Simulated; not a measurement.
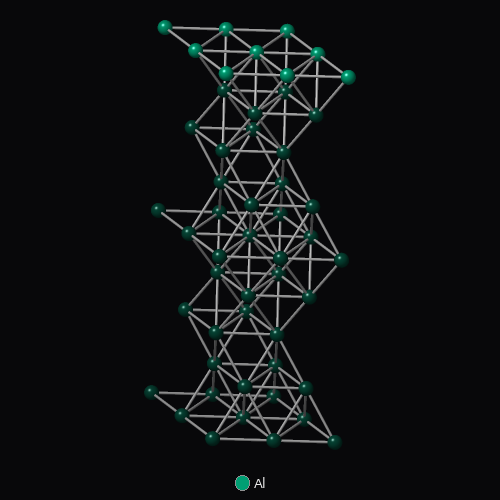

The system is Cl on an Al(001) slab cut from the P6_3/mmc phase, its upper half relaxed before the scan (36 atoms of substrate and one adsorbate in a 2 × 2 cell); the picture shows it without the atoms that are moved over the map. 
- Cl is moved over the surface cell; relaxed at each place: the height of the adsorbate's atoms; substrate rigid; the origin of the map has the adsorbate above Al33.
- Places are given modulo a cell vector. The map is drawn in real space over the plane of the surface.
- The grid has 6 × 6 points; 10 points were computed and 26 follow by symmetry.
- Places are given in fractions of the 1 × 1 surface cell.
- Energies are in meV, from the lowest grid point.
- Theory: DFT PBE, scalar-relativistic, plane waves, PAW. Settings: cutoff 420 eV, k-mesh 6×6×1, gaussian smearing 0.1 eV, no spin polarisation.

Range: position of Cl37 along the first surface vector from 0.000 to 0.833; position of Cl37 along the second surface vector from 0.000 to 0.833.

Question: Predict the map.

Answer: The lowest grid point is at the top site over a surface Al atom, (0/6, 0/6) of the cell vectors. No other kind of well shows on this grid. The highest grid point, a threefold hollow over a second-layer Al atom, (4/6, 2/6) of the cell vectors, lies 166 meV above the lowest. On the interpolated surface the easiest way out of the lowest well to its copy in the next cell or period passes a barrier of about 91 meV. At the lowest point the adsorbate has 1 Al at 2.24 Å as nearest neighbours, at the highest 3 Al at 2.66 Å. Its relaxed height above the top atom is 2.24 Å at the lowest and 2.09 Å at the highest point.

```csv
"second ↓, first →",0/6,1/6,2/6,3/6,4/6,5/6
5/6,21,51,88,88,51,21
4/6,70,88,105,88,70,66
3/6,97,88,88,97,126,126
2/6,70,51,70,126,166,126
1/6,21,21,66,126,126,66
0/6,0,21,70,97,70,21
```

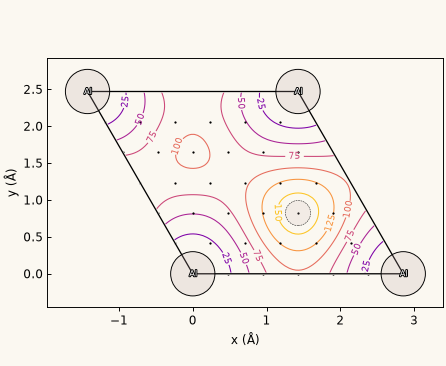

Drawn: contour lines labelled in meV, dots at the grid points, labelled circles for the atoms of the top layer and small ones for the second layer, the outline of one cell of the plane. Between grid points the surface is interpolated.

Each point was launched as `dft run input.yaml --threads 4 --pin off --max-ram 12288MiB --backend cpu --events-out ev --progress --plain --runs-dir out`. The whole map (10 points run) took 6.9 min on 4 threads of AMD EPYC 9R45 96-Core Processor (Zen 5), on a shared host.

PAW datasets: the set soft_1.
